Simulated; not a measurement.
System: TiTl₂F₆.

Space group P-3m1; the calculation finds a residual pressure of about 4 GPa at this fixed cell. Effective Hubbard U: 4.0 eV on Ti d. Spin-orbit coupling, left out here, splits and shifts the levels of such heavy elements, by tenths of an eV up to several eV. The cell comes from a database of computed structures, not from a measurement.

```
Ti Tl F
1.0
     5.91908    0.00000    0.00000
    -2.95954    5.12607    0.00000
     0.00000    0.00000    4.76419
Ti Tl F
1 2 6
Cartesian
  0.0000 0.0000 0.0000
  2.9596 1.7087 1.4892
  0.0000 3.4174 3.2750
  4.5677 0.7802 3.7109
  2.9595 3.5656 3.7109
  1.3514 0.7802 3.7109
  -1.6081 4.3458 1.0533
  0.0000 1.5605 1.0533
  1.6081 4.3458 1.0533
```

All numbers below come from DFT PBE+U, scalar-relativistic, plane waves, PAW.

**What makes up the frontier states of this crystal?**

It is gapped, with a Kohn–Sham gap of 4.1 eV on the k-point mesh. The top of the valence band: Tl 6s (60 %) and F 2p (35 %) by Löwdin projection on a minimal orbital set; in space Tl about 55 %, F about 45 % and Ti little. The bottom of the conduction band: Ti 3d (85 %) and F 2p (15 %) by Löwdin projection on a minimal orbital set; in space Ti about 70 %, F about 30 % and Tl little.

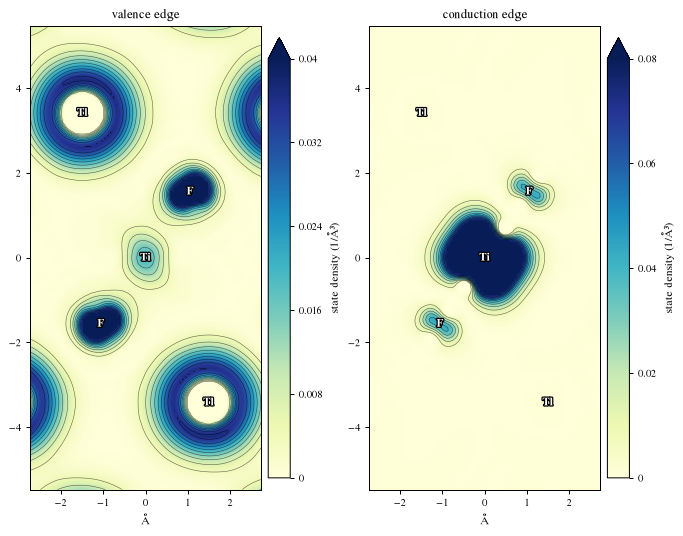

Computed densities of these states (windows −0.6 to 0.0 eV and +4.1 to +4.7 eV about the valence-band maximum) on the (110) plane of the conventional cell.

In a PAW calculation such maps are meaningful between the atoms, not at the nuclei.

The run took 17 s on 2 threads of Arm Neoverse N1, with other jobs on the host, peak memory 0.73 GiB.
